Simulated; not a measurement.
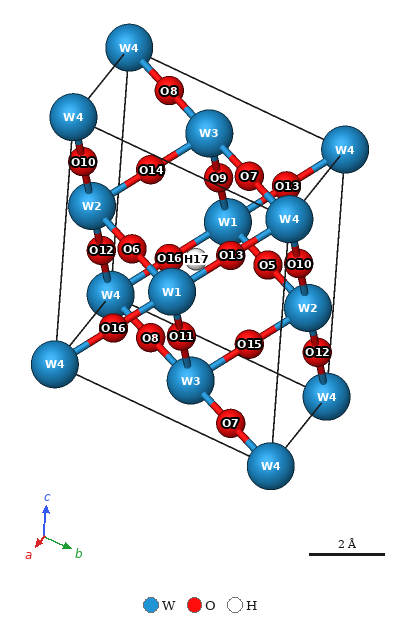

Figure 1. The starting structure (ball-and-stick view of the cell of the calculation, seen slightly off an axis; atoms are numbered from 1 in the order of the input).

Geometry relaxation, with input and output: W₄HO₁₂ (charge −1) (part 1 of 2)

W₄HO₁₂ (defect cell, 17 atoms in the cell, total charge −1), computed with DFT PBE, scalar-relativistic, plane waves, PAW, no spin polarisation.

The structure derives from a Materials Project entry. It belongs to a series of runs on one base structure; here: H interstitial, charge -1, atoms relaxed. Figures and captions count atoms from 1; the log counts them from 0 in places.

### Output
```
Engine: dft, aarch64-unknown-linux-gnu
Pseudopotentials: kind: paw
Pseudopotential: W, paw, valence charge 14, recommended cutoff 420 eV (normal), W.paw
Pseudopotential: O, paw, valence charge 6, recommended cutoff 420 eV (normal), O.paw
Pseudopotential: H, paw, valence charge 1, recommended cutoff 420 eV (normal), H.paw
Functional definition: PBE
  parameter kappa = 0.804
  parameter beta = 0.06672455060314922
  exchange = pbe_x(kappa = kappa, mu = beta*pi^2/3)
  correlation = pbe_c(beta = beta)
Crystal: 17 atoms, lattice volume = 224.047 Å³
Basis set: ecut = 420 eV, 4321 PW (Γ), exchange–correlation on 90×90×90 points (8 copies of the dense FFT grid, shifted against one another)
Bands: 82, of which v1, the nominal top of the filled ones, is band 65 counted from 1 (64 counted from 0)
Symmetry: 1 space group operations
Space group: P1 (ITA 1), of the structure as read, at distance tolerance 6.1e-5 Å
k-points: 14 of 27 (time reversal used)
Non-local potential: W, projectors of the file, l = 0: 3, l = 1: 2, l = 2: 2, l = 3: 1
Non-local potential: O, projectors of the file, l = 0: 2, l = 1: 2, l = 2: 1
Non-local potential: H, projectors of the file, l = 0: 2, l = 1: 1
PAW form: soft (Blöchl's): semilocal exchange-correlation on the pseudo side does not see the compensation charge
PAW one-centre angular grid: W, 590 points (default); XC on 64 Gauss nodes
PAW one-centre angular grid: O, 110 points (default); XC on 64 Gauss nodes
PAW one-centre angular grid: H, 110 points (default); XC on 64 Gauss nodes
Initial density: superposition of atomic densities (neutral atoms scaled as one to the charged cell's electrons: chi_scale 0, normalization atom), corrected by the library's trained network
Initial wavefunctions: pseudopotential atomic-orbital guess
Functional: x = pbe(κ = 0.804, μ = 0.2195149727645171), c = pbe(β = 0.06672455060314922)
SCF iter   1: F=—  HF=-48359.508381 eV  |F-HF|=—  |Δ(HF+E_count)|=         —  Δρ=4.27e-2  dr2=7.55e0  ethr=1.77e-3  ⟨swp⟩=6.2  Hψ=4306  notcnv=0  defer=72
preconditioner: auto → Resta (q_TF=auto, 2.492 Å⁻¹)  ε∞=5.7  [insulator: Δε(μ)=0.212 eV  Ē_g=11.320 eV  σ=0.020 eV  W_gap=1.00  n_scr=54 (ndim 8)  ℏωp=24.6 eV  f_vac=0.159  D(μ)=0.00/eV (n_scr^D=0)  ε∞_Penn≈5.7]
SCF iter   2: F=—  HF=-48358.934281 eV  |F-HF|=—  |Δ(HF+E_count)|=   5.74e-1  Δρ=4.02e-2  dr2=6.52e0  ethr=1.77e-3  ⟨swp⟩=3.4  Hψ=1730  notcnv=0  defer=136
preconditioner: auto → LDOS  [metal: Δε(μ)=0.017 eV  Ē_g=11.276 eV  σ=0.020 eV  W_gap=0.46  n_scr=54 (ndim 8)  ℏωp=24.6 eV  f_vac=0.159  D(μ)=20.83/eV (n_scr^D=248)  β→1.0]
SCF iter   3: F=—  HF=-48358.669063 eV  |F-HF|=—  |Δ(HF+E_count)|=   2.65e-1  Δρ=1.13e-2  dr2=6.33e-1  ethr=1.77e-3  ⟨swp⟩=2.0  Hψ=1269  notcnv=0  defer=136
SCF iter   4: F=—  HF=-48358.564282 eV  |F-HF|=—  |Δ(HF+E_count)|=   1.05e-1  Δρ=8.15e-3  dr2=3.19e-1  ethr=4.87e-4  ⟨swp⟩=2.0  Hψ=1281  notcnv=0  defer=136
SCF iter   5: F=—  HF=-48358.536620 eV  |F-HF|=—  |Δ(HF+E_count)|=   2.77e-2  Δρ=5.96e-3  dr2=1.95e-1  ethr=2.46e-4  ⟨swp⟩=1.6  Hψ=1183  notcnv=0  defer=131
SCF iter   6: F=—  HF=-48358.601114 eV  |F-HF|=—  |Δ(HF+E_count)|=   6.45e-2  Δρ=2.89e-2  dr2=3.98e0  ethr=1.50e-4  ⟨swp⟩=2.4  Hψ=1085  notcnv=0  defer=131  recentre
SCF iter   7: F=—  HF=-48358.540872 eV  |F-HF|=—  |Δ(HF+E_count)|=   6.02e-2  Δρ=6.51e-3  dr2=2.08e-1  ethr=1.50e-4  ⟨swp⟩=2.0  Hψ=1299  notcnv=0  defer=131
SCF iter   8: F=—  HF=-48358.530649 eV  |F-HF|=—  |Δ(HF+E_count)|=   1.02e-2  Δρ=5.81e-3  dr2=1.64e-1  ethr=1.50e-4  ⟨swp⟩=1.0  Hψ=1017  notcnv=0  defer=131
SCF iter   9: F=—  HF=-48358.519060 eV  |F-HF|=—  |Δ(HF+E_count)|=   1.16e-2  Δρ=4.63e-3  dr2=1.05e-1  ethr=1.26e-4  ⟨swp⟩=1.2  Hψ=1020  notcnv=0  defer=131
SCF iter  10: F=—  HF=-48358.514463 eV  |F-HF|=—  |Δ(HF+E_count)|=   4.60e-3  Δρ=5.60e-4  dr2=1.15e-3  ethr=8.11e-5  ⟨swp⟩=1.0  Hψ=1017  notcnv=0  defer=131
SCF iter  11: F=—  HF=-48358.514327 eV  |F-HF|=—  |Δ(HF+E_count)|=   1.36e-4  Δρ=1.46e-3  dr2=1.03e-2  ethr=8.86e-7  ⟨swp⟩=1.8  Hψ=1172  notcnv=0  defer=131
SCF iter  12: F=—  HF=-48358.514708 eV  |F-HF|=—  |Δ(HF+E_count)|=   3.80e-4  Δρ=3.22e-3  dr2=4.98e-2  ethr=8.86e-7  ⟨swp⟩=1.8  Hψ=1028  notcnv=0  defer=131  recentre
SCF iter  13: F=—  HF=-48358.514191 eV  |F-HF|=—  |Δ(HF+E_count)|=   5.17e-4  Δρ=2.48e-4  dr2=3.13e-4  ethr=8.86e-7  ⟨swp⟩=1.8  Hψ=1158  notcnv=0  defer=131
SCF iter  14: F=—  HF=-48358.514191 eV  |F-HF|=—  |Δ(HF+E_count)|=   4.02e-7  Δρ=2.60e-4  dr2=3.20e-4  ethr=2.41e-7  ⟨swp⟩=1.0  Hψ=1017  notcnv=0  defer=131
SCF iter  15: F=—  HF=-48358.514190 eV  |F-HF|=—  |Δ(HF+E_count)|=   1.70e-6  Δρ=1.82e-4  dr2=1.63e-4  ethr=2.41e-7  ⟨swp⟩=1.0  Hψ=1017  notcnv=0  defer=131
SCF iter  16: F=—  HF=-48358.514188 eV  |F-HF|=—  |Δ(HF+E_count)|=   1.70e-6  Δρ=8.13e-5  dr2=3.26e-5  ethr=1.25e-7  ⟨swp⟩=1.0  Hψ=1017  notcnv=0  defer=131
SCF iter  17: F=-48358.514186 eV  HF=-48358.514188 eV  |F-HF|=1.73e-6  |Δ(HF+E_count)|=   4.01e-7  Δρ=2.16e-5  dr2=2.21e-6  ethr=7.69e-9  ⟨swp⟩=15.9  Hψ=8830  notcnv=0
SCF 1 converged in 17 iterations: F = -48358.514186 eV  dr2 = 2.21e-6
  greatest PAW one-centre occupation: 1.000 electrons in one spin orbital (limit 2), on the W atom at site 3 (counted from 0), in its partial waves of l = 0
relax step   1: F+E_penalty+E_count = -48358.51418593 eV  Δ(F+E_penalty+E_count) = +0.000e0 eV  max|allowed force component| = 1.017e-1 eV/Å  Δτ_max = 0.0000 Å  (17 SCF iters, dr2 threshold 1.00e-5 eV, accepted)
Initial density: handed on by an earlier stage of this run
Initial wavefunctions: those handed on with the density
iter 1 solved again at ethr=4.50e-5 eV; its pass at ethr=3.10e-3 eV (dr2=5.86e-2 eV) is discarded
SCF iter   1: F=—  HF=-48358.518135 eV  |F-HF|=—  |Δ(HF+E_count)|=         —  Δρ=3.56e-3  dr2=5.85e-2  ethr=4.50e-5  ⟨swp⟩=1.0  Hψ=2773  notcnv=0  defer=131
preconditioner: auto → LDOS  [insulator: Δε(μ)=0.041 eV  Ē_g=11.315 eV  σ=0.020 eV  W_gap=0.79  n_scr=54 (ndim 8)  ℏωp=24.6 eV  f_vac=0.153  D(μ)=28.74/eV (n_scr^D=428)  ε∞_Penn≈5.7  β→1.0]
SCF iter   2: F=—  HF=-48358.516174 eV  |F-HF|=—  |Δ(HF+E_count)|=   1.96e-3  Δρ=6.91e-4  dr2=7.95e-4  ethr=4.50e-5  ⟨swp⟩=1.2  Hψ=1020  notcnv=0  defer=131
SCF iter   3: F=—  HF=-48358.516844 eV  |F-HF|=—  |Δ(HF+E_count)|=   6.70e-4  Δρ=1.50e-3  dr2=9.80e-3  ethr=6.12e-7  ⟨swp⟩=2.0  Hψ=1517  notcnv=0  defer=131
SCF iter   4: F=—  HF=-48358.516708 eV  |F-HF|=—  |Δ(HF+E_count)|=   1.36e-4  Δρ=5.13e-4  dr2=8.57e-4  ethr=6.12e-7  ⟨swp⟩=1.0  Hψ=1017  notcnv=0  defer=131
SCF iter   5: F=—  HF=-48358.516799 eV  |F-HF|=—  |Δ(HF+E_count)|=   9.14e-5  Δρ=5.31e-4  dr2=1.10e-3  ethr=6.12e-7  ⟨swp⟩=1.8  Hψ=1028  notcnv=0  defer=131
SCF iter   6: F=—  HF=-48358.516787 eV  |F-HF|=—  |Δ(HF+E_count)|=   1.25e-5  Δρ=9.25e-5  dr2=1.83e-5  ethr=6.12e-7  ⟨swp⟩=1.0  Hψ=1017  notcnv=0  defer=131
SCF iter   7: F=—  HF=-48358.516525 eV  |F-HF|=—  |Δ(HF+E_count)|=   2.62e-4  Δρ=4.09e-5  dr2=4.95e-6  ethr=1.41e-8  ⟨swp⟩=2.0  Hψ=1540  notcnv=0  defer=131
SCF iter   8: F=—  HF=-48358.516525 eV  |F-HF|=—  |Δ(HF+E_count)|=   7.28e-7  Δρ=1.89e-5  dr2=1.16e-6  ethr=3.81e-9  ⟨swp⟩=2.0  Hψ=1523  notcnv=0  defer=131
SCF iter   9: F=—  HF=-48358.516525 eV  |F-HF|=—  |Δ(HF+E_count)|=   9.53e-8  Δρ=1.47e-5  dr2=9.97e-7  ethr=4.97e-10  ⟨swp⟩=15.0  Hψ=8663  notcnv=0
SCF iter  10: F=-48358.516525 eV  HF=-48358.516526 eV  |F-HF|=3.60e-7  |Δ(HF+E_count)|=   4.17e-8  Δρ=1.06e-5  dr2=4.79e-7  ethr=4.97e-10  ⟨swp⟩=8.0  Hψ=7223  notcnv=0
SCF 2 converged in 10 iterations: F = -48358.516525 eV  dr2 = 4.79e-7
relax step   2: F+E_penalty+E_count = -48358.51652515 eV  Δ(F+E_penalty+E_count) = -2.339e-3 eV  max|allowed force component| = 2.795e-2 eV/Å  Δτ_max = 0.0336 Å  (10 SCF iters, dr2 threshold 6.46e-7 eV, accepted)
SCF iter   1: F=—  HF=-48358.518225 eV  |F-HF|=—  |Δ(HF+E_count)|=         —  Δρ=2.24e-3  dr2=2.20e-2  ethr=9.15e-4  ⟨swp⟩=1.6  Hψ=1458  notcnv=0  defer=44
preconditioner: auto → LDOS  [insulator: Δε(μ)=0.032 eV  Ē_g=11.314 eV  σ=0.020 eV  W_gap=0.71  n_scr=54 (ndim 8)  ℏωp=24.6 eV  f_vac=0.153  D(μ)=37.58/eV (n_scr^D=626)  ε∞_Penn≈5.7  β→1.0]
SCF iter   2: F=—  HF=-48358.517653 eV  |F-HF|=—  |Δ(HF+E_count)|=   5.71e-4  Δρ=5.21e-4  dr2=6.42e-4  ethr=1.69e-5  ⟨swp⟩=1.2  Hψ=1333  notcnv=0  defer=131
SCF iter   3: F=—  HF=-48358.517833 eV  |F-HF|=—  |Δ(HF+E_count)|=   1.80e-4  Δρ=9.48e-4  dr2=4.02e-3  ethr=4.94e-7  ⟨swp⟩=2.0  Hψ=1509  notcnv=0  defer=131
SCF iter   4: F=—  HF=-48358.517791 eV  |F-HF|=—  |Δ(HF+E_count)|=   4.24e-5  Δρ=4.93e-4  dr2=1.01e-3  ethr=4.94e-7  ⟨swp⟩=1.0  Hψ=1017  notcnv=0  defer=131
SCF iter   5: F=—  HF=-48358.517833 eV  |F-HF|=—  |Δ(HF+E_count)|=   4.19e-5  Δρ=2.88e-4  dr2=3.32e-4  ethr=4.94e-7  ⟨swp⟩=1.8  Hψ=1028  notcnv=0  defer=131
SCF iter   6: F=—  HF=-48358.517832 eV  |F-HF|=—  |Δ(HF+E_count)|=   1.01e-6  Δρ=9.73e-5  dr2=2.85e-5  ethr=2.55e-7  ⟨swp⟩=1.0  Hψ=1017  notcnv=0  defer=131
SCF iter   7: F=—  HF=-48358.517545 eV  |F-HF|=—  |Δ(HF+E_count)|=   2.86e-4  Δρ=1.09e-4  dr2=4.78e-5  ethr=2.19e-8  ⟨swp⟩=1.8  Hψ=1028  notcnv=0  defer=131
SCF iter   8: F=—  HF=-48358.517546 eV  |F-HF|=—  |Δ(HF+E_count)|=   2.06e-7  Δρ=6.76e-5  dr2=1.88e-5  ethr=2.19e-8  ⟨swp⟩=1.0  Hψ=1017  notcnv=0  defer=131
SCF iter   9: F=—  HF=-48358.517545 eV  |F-HF|=—  |Δ(HF+E_count)|=   1.30e-7  Δρ=3.50e-5  dr2=5.51e-6  ethr=1.45e-8  ⟨swp⟩=1.0  Hψ=1017  notcnv=0  defer=131
SCF iter  10: F=—  HF=-48358.517545 eV  |F-HF|=—  |Δ(HF+E_count)|=   4.19e-9  Δρ=1.46e-5  dr2=9.56e-7  ethr=4.24e-9  ⟨swp⟩=1.0  Hψ=1017  notcnv=0  defer=131
SCF iter  11: F=-48358.517545 eV  HF=-48358.517545 eV  |F-HF|=8.02e-9  |Δ(HF+E_count)|=  3.78e-10  Δρ=2.00e-6  dr2=1.44e-8  ethr=7.69e-11  ⟨swp⟩=13.3  Hψ=8276  notcnv=0
SCF 3 converged in 11 iterations: F = -48358.517545 eV  dr2 = 1.44e-8
  greatest PAW one-centre occupation: 1.000 electrons in one spin orbital (limit 2), on the W atom at site 0 (counted from 0), in its partial waves of l = 0
relax step   3: F+E_penalty+E_count = -48358.51754539 eV  Δ(F+E_penalty+E_count) = -1.020e-3 eV  max|allowed force component| = 4.848e-2 eV/Å  Δτ_max = 0.0520 Å  (11 SCF iters, accepted)
SCF iter   1: F=—  HF=-48358.518186 eV  |F-HF|=—  |Δ(HF+E_count)|=         —  Δρ=3.43e-4  dr2=2.62e-4  ethr=2.16e-6  ⟨swp⟩=2.1  Hψ=2222  notcnv=0  defer=131
preconditioner: auto → LDOS  [insulator: Δε(μ)=0.025 eV  Ē_g=11.314 eV  σ=0.020 eV  W_gap=0.62  n_scr=54 (ndim 8)  ℏωp=24.6 eV  f_vac=0.153  D(μ)=44.36/eV (n_scr^D=790)  ε∞_Penn≈5.7  β→1.0]
SCF iter   2: F=—  HF=-48358.518146 eV  |F-HF|=—  |Δ(HF+E_count)|=   4.02e-5  Δρ=1.93e-4  dr2=8.93e-5  ethr=2.02e-7  ⟨swp⟩=2.0  Hψ=1916  notcnv=0  defer=130
SCF iter   3: F=—  HF=-48358.517843 eV  |F-HF|=—  |Δ(HF+E_count)|=   3.03e-4  Δρ=5.17e-5  dr2=1.02e-5  ethr=6.87e-8  ⟨swp⟩=2.0  Hψ=1866  notcnv=0  defer=130
SCF iter   4: F=—  HF=-48358.517842 eV  |F-HF|=—  |Δ(HF+E_count)|=   5.24e-7  Δρ=3.00e-5  dr2=3.92e-6  ethr=7.83e-9  ⟨swp⟩=1.2  Hψ=1200  notcnv=0  defer=130
SCF iter   5: F=—  HF=-48358.517843 eV  |F-HF|=—  |Δ(HF+E_count)|=   3.00e-7  Δρ=2.22e-5  dr2=1.93e-6  ethr=3.02e-9  ⟨swp⟩=1.8  Hψ=1028  notcnv=0  defer=130
SCF iter   6: F=—  HF=-48358.517843 eV  |F-HF|=—  |Δ(HF+E_count)|=   5.16e-8  Δρ=7.90e-6  dr2=1.72e-7  ethr=1.49e-9  ⟨swp⟩=2.0  Hψ=1234  notcnv=0  defer=130
SCF iter   7: F=—  HF=-48358.517843 eV  |F-HF|=—  |Δ(HF+E_count)|=   2.33e-8  Δρ=9.11e-6  dr2=3.28e-7  ethr=7.69e-11  ⟨swp⟩=13.8  Hψ=7945  notcnv=0
SCF iter   8: F=—  HF=-48358.517843 eV  |F-HF|=—  |Δ(HF+E_count)|=   3.13e-9  Δρ=6.45e-6  dr2=1.69e-7  ethr=1.32e-10  ⟨swp⟩=1.0  Hψ=1017  notcnv=0
SCF iter   9: F=-48358.517843 eV  HF=-48358.517843 eV  |F-HF|=5.40e-8  |Δ(HF+E_count)|=   3.57e-9  Δρ=3.97e-6  dr2=7.04e-8  ethr=7.69e-11  ⟨swp⟩=8.0  Hψ=6615  notcnv=0
SCF 4 converged in 9 iterations: F = -48358.517843 eV  dr2 = 7.04e-8
relax step   4: F+E_penalty+E_count = -48358.51784268 eV  Δ(F+E_penalty+E_count) = -2.973e-4 eV  max|allowed force component| = 1.873e-2 eV/Å  Δτ_max = 0.0028 Å  (9 SCF iters, accepted)
```

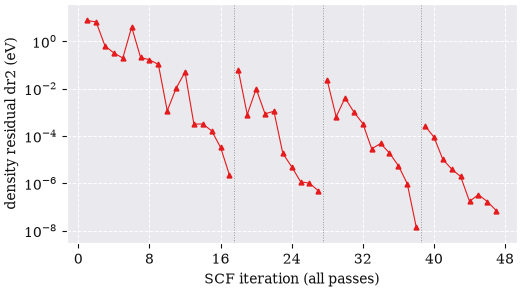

Figure 2. Convergence of the self-consistent field: density residual dr2 against the SCF iteration. The dotted lines part the SCF passes of the relaxation: geometry steps, rejected trials and re-solves on a re-selected basis. The passes take 17, 10, 11 and 9 iterations.

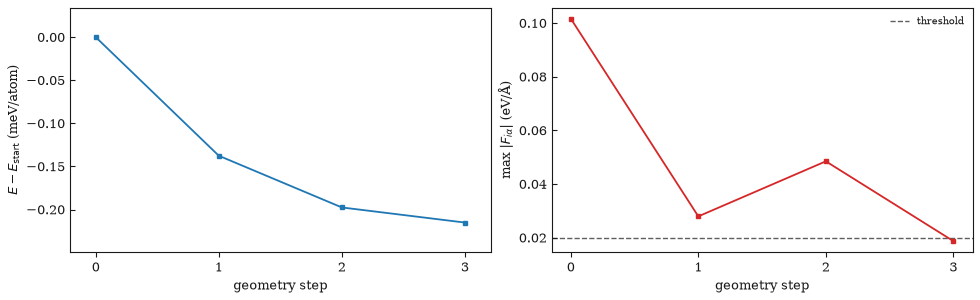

Figure 3. Progress of the relaxation, step by step (the first geometry is step 0 here and step 1 in the log).

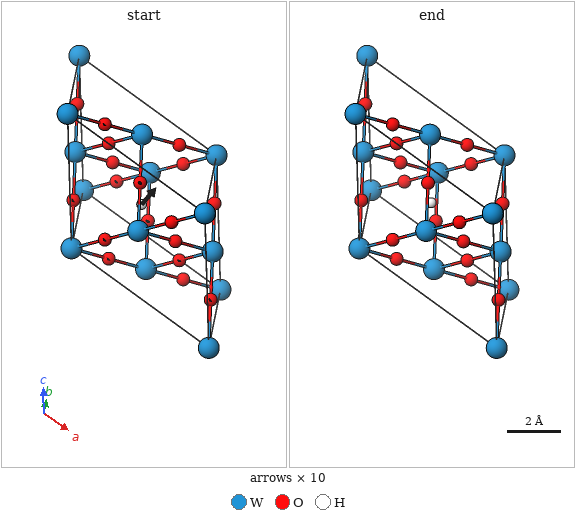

Figure 4. Before (left) and after (right) the relaxation, at one scale (ball-and-stick view of the cell of the calculation, seen at an oblique angle). The black arrows give the displacements, magnified 10 times. Over 3 geometry steps the energy falls by 0.2 meV per atom. The largest force component goes from 0.1 to 0.019 eV/Å. The largest move is that of H17, 0.087 Å. By element the largest moves are H 0.087 Å, O 0.009 Å, W 0.004 Å. The cell doesn't change. Among the contacts that change: W1–O13 1.913 → 1.908 Å. (Atoms are counted from 1 in the order of the input.)

```
SCF converged after 9 iterations
Free energy (F): -48358.517843 eV
Harris-Foulkes:  -48358.517843 eV  (|F-HF|=5.40e-8)
Internal energy: -48358.508870 eV  (E = F + TS)
E sigma→0 (E₀):  -48358.513356 eV
Entropy (-TS):   -0.008972 eV (-0.528 meV/atom)
Fermi energy:    7.837445 eV
--- Per-component energies (eV) ---
  E_band       = -1378.023232
  E_kinetic    = 3909.223270
  E_local      = -10849.063901  (includes V_loc(G=0)·N_el)
  E_nonlocal   = 568.839623
  E_hartree    = 4003.715235
  E_xc         = -1957.861287
  E_vxc        = -2089.778160  (∫ρ·V_xc dr)
  E_paw        = -36144.639300  (= ΣΔE_a)
  E_vpaw       = -924.714502  (= ΣTr[D̂ρ^β])
  E_aug_tail   = 0.028695  (compensation charges beyond the density's cutoff)
  E_ewald      = -7888.751205
  E_smearing   = -0.008972  (= −TS)
  E_closure    = 0.000000  (closes the sum)
  E_deformation_potential = -14.121803  (in the stress; not in F)
  Σ components = -48358.517843   (vs F -48358.517843, Δ=0.00e0)
--- Forces (eV/Å), atoms counted from 1 ---
  atom   1  W      0.01224488     0.00662763     0.00580521
  atom   2  W      0.01304233     0.00500514     0.01094822
  atom   3  W      0.01420897     0.01296477     0.00276529
  atom   4  W      0.01873236     0.01715836     0.01626230
  atom   5  O     -0.01223504    -0.00516801     0.00114146
  atom   6  O     -0.00718585    -0.00969303    -0.00053544
  atom   7  O     -0.00902068    -0.00592369     0.00419970
  atom   8  O     -0.00449313    -0.00188444    -0.00484534
  atom   9  O     -0.01208093     0.00178979    -0.00433794
  atom  10  O     -0.00922119     0.00460144    -0.00502245
  atom  11  O     -0.00696058    -0.00072074    -0.00876808
  atom  12  O     -0.00451489    -0.00513426    -0.00095693
  atom  13  O      0.00532912    -0.00650483    -0.00540302
  atom  14  O      0.00197175    -0.00934766    -0.00389030
  atom  15  O      0.00116106    -0.00448948    -0.00858296
  atom  16  O     -0.00520965    -0.00181845    -0.00086963
  atom  17  H      0.00422258     0.00253107     0.00208415
  max |Σ_I F_I| component: 8.89e-6 eV/Å
--- Band table (eV; the first three rows and the last of 14) ---
```

The PBE relaxation behind this (17 atoms in its input) needed 47 s (wall time) on 4 threads of Arm Neoverse V1, with a peak memory of 0.81 GiB. Command: `dft run input.yaml --threads 4 --pin off --max-ram 8192MiB --backend cpu --events-out ev --progress --plain --runs-dir out`. The host was shared, so the time is rough. The program was a development build.
